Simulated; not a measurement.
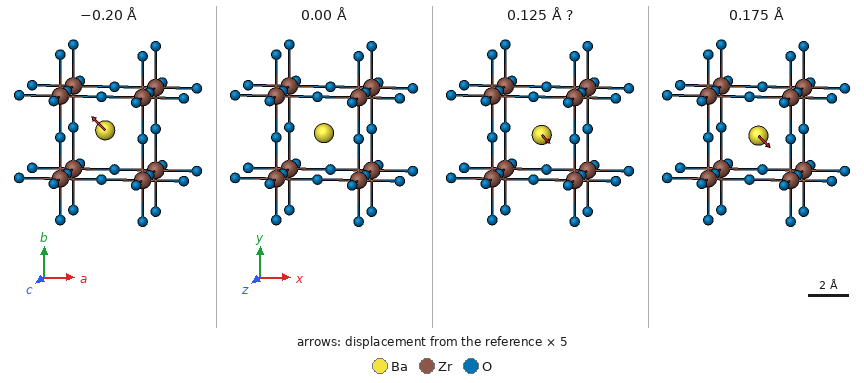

A crystal of BaZrO$_{3}$ (Pm-3m): the whole Ba sublattice is shifted rigidly, along Cartesian [1 -1 0], all else fixed. Style: ball-and-stick. Shown: the cell of the calculation, along the c axis, with a slight tilt. Red arrows: displacements from the reference.

These are results of DFT r2SCAN, scalar-relativistic, plane waves, PAW, not measurements. Settings: plane-wave cutoff 500 eV; k-point mesh 6 × 6 × 6; occupations gaussian; smearing width 0.05 eV; no spin polarisation. Energies (free energies at the smearing named) are counted from the cell as listed in its source, which wasn't relaxed.

```tsv
displacement (Å)	E − E(ref) (meV/cell)
−0.200	83.9
−0.100	20.4
0.000	0.0
0.025	1.3
0.050	5.1
0.075	11.4
0.125	?
0.150	46.4
0.175	63.6
```

One row is withheld. What is its energy?

A straight line between the two neighbours gives 34.7 meV/cell. A cubic through the four nearest rows (0.050, 0.075, 0.150, 0.175) gives, with Lagrange weights, (−0.2000)(5.1) + (0.5000)(11.4) + (1.0000)(46.4) + (−0.3000)(63.6) = 32.0 meV/cell. The calculation gives 32.0 meV/cell, so the cubic is right to the digits shown and the straight line 2.7 meV/cell too high, as the curve bends upwards here.

The whole profile:

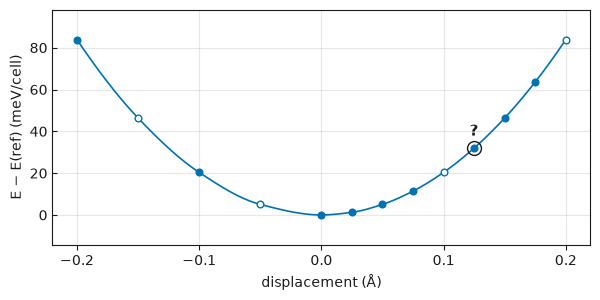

Time and hardware: 9 of the runs behind this (r2SCAN single point; inputs of 5 atoms) took 6.9 to 22 s of wall time each (median 20 s), on one thread of Arm Neoverse V2. Launch command: `dft run input.yaml --threads 1 --pin off --max-ram 2560MiB --backend cpu --events-out ev --progress --plain --runs-dir out`. The hosts were shared with other jobs. The program was a development build.
